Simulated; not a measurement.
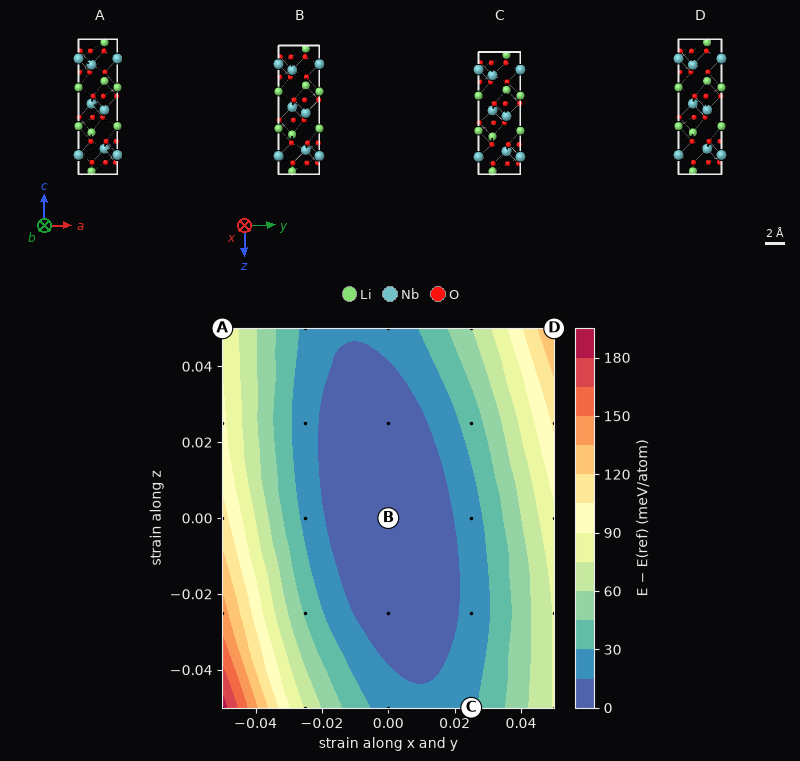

Energy scan for solid LiNbO₃ (R-3), in which the cell is strained equally along x and y and separately along z, with the atoms kept at their fractional coordinates. x, y and z are the Cartesian axes of the input. The map is interpolated between the computed points (dots). The lettered frames are marked on it. Style: ball-and-stick. Shown: the conventional cell (3 times the calculation's cell), repeated 1 × 1 × 1 with one cell outlined, along the b axis. Lengths and directions refer to the drawn axes.

Method: DFT r2SCAN, scalar-relativistic, plane waves, PAW. Settings: plane-wave cutoff 500 eV; k-point mesh 6 × 6 × 6; occupations gaussian; smearing width 0.05 eV; no spin polarisation. Energies (free energies at the smearing named) are counted from the relaxed crystal.

Where is the lowest point of the map, and what else does it tell?

In pairs of (strain along x and y; strain along z): the lowest computed point lies at (0.000, 0.000) (0.0 meV/atom), the highest at (−0.050, −0.050) (186.5 meV/atom). The valley is tilted: raising the in-plane strain is made harder by raising the strain along z. Over the ranges scanned the energy rises more along the first axis, the in-plane strain. The pressure runs from −21.7 GPa at (0.050, 0.050) to 43.0 GPa at (−0.050, −0.050). The frames lie at A (−0.050, 0.050): 87.1 meV/atom, B (0.000, 0.000): 0.0 meV/atom, C (0.025, −0.050): 27.6 meV/atom, D (0.050, 0.050): 135.3 meV/atom.

Time and hardware: 25 of the runs behind this (r2SCAN single point; inputs of 10 atoms) needed 7.2 to 9.7 s of wall time each (median 7.7 s), on 2 threads of AMD EPYC 7R43 (Zen 3). Launch command: `dft run input.yaml --threads 2 --pin off --max-ram 5120MiB --backend cpu --events-out ev --progress --plain --runs-dir out`. The hosts were shared with other jobs. The program was a development build.
